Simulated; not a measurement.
Cell and atoms:

```yaml
crystal:
  lattice:
    - [9.83363, 0.00111, 0.00248]
    - [0.00066, 5.65507, 0.00033]
    - [0.00135, 0.00029, 5.24886]
  atoms:
    - { symbol: Al, position: [0.32836, 0.66321, 0.49175] }
    - { symbol: In, position: [0.00000, 0.67790, 0.48698] }
    - { symbol: N, position: [0.31484, 0.35154, 0.35574] }
    - { symbol: N, position: [0.00000, 0.29827, 0.40605] }
    - { symbol: Al, position: [0.32835, 0.33676, 0.99175] }
    - { symbol: N, position: [0.31487, 0.64845, 0.85573] }
    - { symbol: N, position: [0.00003, 0.70172, 0.90606] }
    - { symbol: N, position: [0.81484, 0.85154, 0.35574] }
    - { symbol: N, position: [0.18516, 0.85153, 0.35572] }
    - { symbol: N, position: [0.50000, 0.79827, 0.40605] }
    - { symbol: Al, position: [0.82835, 0.83676, 0.99175] }
    - { symbol: Al, position: [0.17164, 0.83678, 0.99175] }
    - { symbol: In, position: [0.49997, 0.82207, 0.98698] }
    - { symbol: Al, position: [0.17165, 0.16321, 0.49175] }
    - { symbol: Al, position: [0.82836, 0.16321, 0.49175] }
    - { symbol: In, position: [0.50000, 0.17790, 0.48698] }
    - { symbol: N, position: [0.18518, 0.14846, 0.85573] }
    - { symbol: N, position: [0.81487, 0.14845, 0.85573] }
    - { symbol: N, position: [0.50003, 0.20172, 0.90606] }
    - { symbol: Al, position: [0.67165, 0.66321, 0.49175] }
    - { symbol: N, position: [0.68516, 0.35153, 0.35572] }
    - { symbol: Al, position: [0.67164, 0.33678, 0.99175] }
    - { symbol: In, position: [0.99997, 0.32207, 0.98698] }
    - { symbol: N, position: [0.68518, 0.64846, 0.85573] }
```

### Work out the structure from the coordinates.

This is Al$_{2}$InN$_{3}$. Within 0.01 Å the space group is Cmc2_1 (No. 36), base-centred orthorhombic. The cell holds 24 atoms (8 Al, 4 In, 12 N), Z = 4. The polyhedra are AlN4 tetrahedra and InN4 tetrahedra; they share corners. Each Al atom is coordinated by four N in a tetrahedral arrangement at 1.90 to 1.92 Å. Each In atom has four N in a tetrahedral arrangement at 2.18 to 2.20 Å around it. The bonds build a three-dimensional framework.

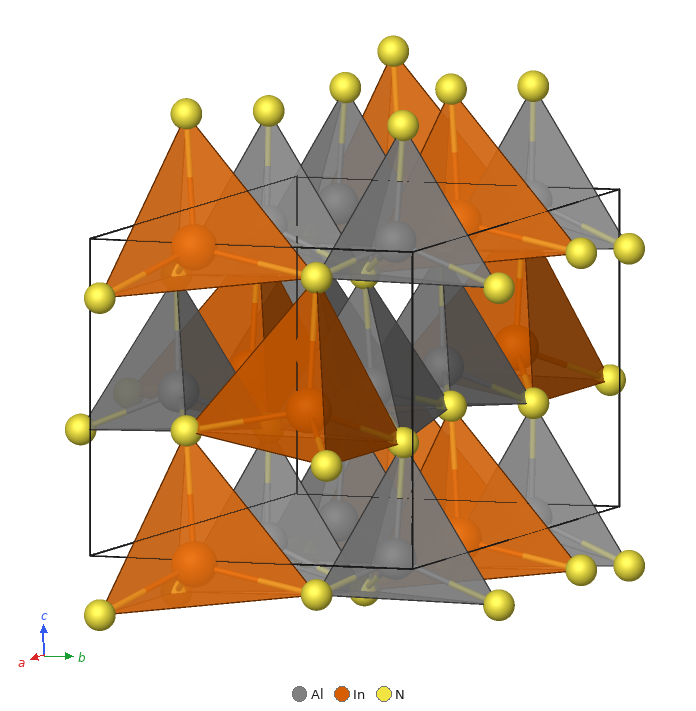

This polyhedral model is shown slightly off an axis. Lines trace the edges of the drawn cell (a repeat of the simulation cell). A few atoms beyond the faces are included. Colours: aluminium grey, indium orange, nitrogen yellow.

The cell started as a structure listed in the Materials Project. A relaxation with the program, DFT PBE, scalar-relativistic, plane waves, PAW gave the geometry drawn.

Cost: the PBE cell relaxation behind this (12 atoms in its input) took 3.9 min of wall time on 2 threads of Arm Neoverse V2, with a peak memory of 0.65 GiB. Command: `dft run input.yaml --threads 2 --pin off --max-ram 5120MiB --backend cpu --events-out ev --progress --plain --runs-dir out`. The host was shared with other jobs. The program was a development build.
